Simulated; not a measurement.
System: Ga₂S₃, space group Cc (No. 9).

Input file:
```
crystal:
  lattice:
    - [5.5608523527, -3.1961619528, 0.0133465474]
    - [5.5608523527, 3.1961619528, 0.0133465474]
    - [-3.6242942459, 0.0, 5.9936937234]
  atoms:
    - { symbol: Ga, position: [0.6380039143, 0.4444740739, 0.1250786882] }
    - { symbol: Ga, position: [0.4444740739, 0.6380039143, 0.6250786882] }
    - { symbol: Ga, position: [0.2672622943, 0.1334847129, 0.1160959003] }
    - { symbol: Ga, position: [0.1334847129, 0.2672622943, 0.6160959003] }
    - { symbol: S, position: [0.9078507871, 0.0806174682, 0.9799453211] }
    - { symbol: S, position: [0.0806174682, 0.9078507871, 0.4799453211] }
    - { symbol: S, position: [0.4346190291, 0.242006622, 0.501835577] }
    - { symbol: S, position: [0.242006622, 0.4346190291, 1.001835577] }
    - { symbol: S, position: [0.5916118382, 0.75864926, 0.0098545134] }
    - { symbol: S, position: [0.75864926, 0.5916118382, 0.5098545134] }
basis:
  ecutwfc: 420
kpoints:
  mp_grid: { grid: [6, 6, 6] }
hamiltonian:
  xc: pbesol
scf:
  occupations: { method: fixed }
output:
  eigenvalues: true
phonons:
  method: dfpt
  dielectric: true
  rigid_motions: translations
  eigenvectors: true
```

Command:
```bash
dft run input.yaml --threads 2 --pin off --max-ram 7168MiB --backend cpu --events-out ev --progress --plain --runs-dir out
```

How it was computed, with an electronic-structure code: optical phonons of an insulator on the approach to the zone centre along x, y and z with the field of polar modes, imaginary frequencies are negative; plane waves with PAW datasets. Level: PBEsol, no spin polarisation.

- wave cutoff: 420 eV
- k mesh: 6×6×6
- occupations: fixed
- pressure: 0 GPa

Predict the polar optical modes, transverse and longitudinal, for each direction of approach to the zone centre.

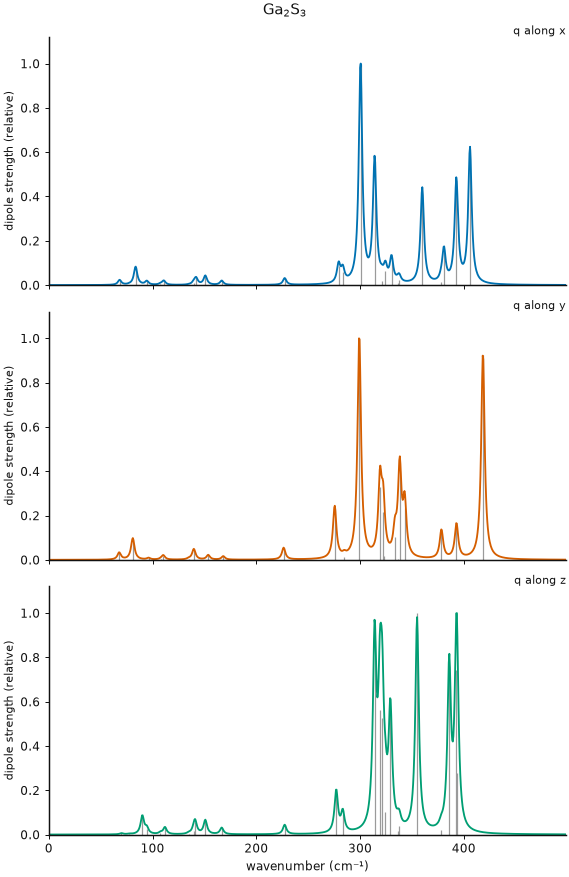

Lines are broadened by Lorentzians of 4 cm⁻¹ full width; each panel is scaled to its strongest line.

Timing: the PBEsol phonon run behind this took 21 min of wall time on 2 threads of Intel Xeon Platinum 8488C (Sapphire Rapids), with a peak memory of 5.3 GiB. The host was shared with other jobs. The program was a development build.
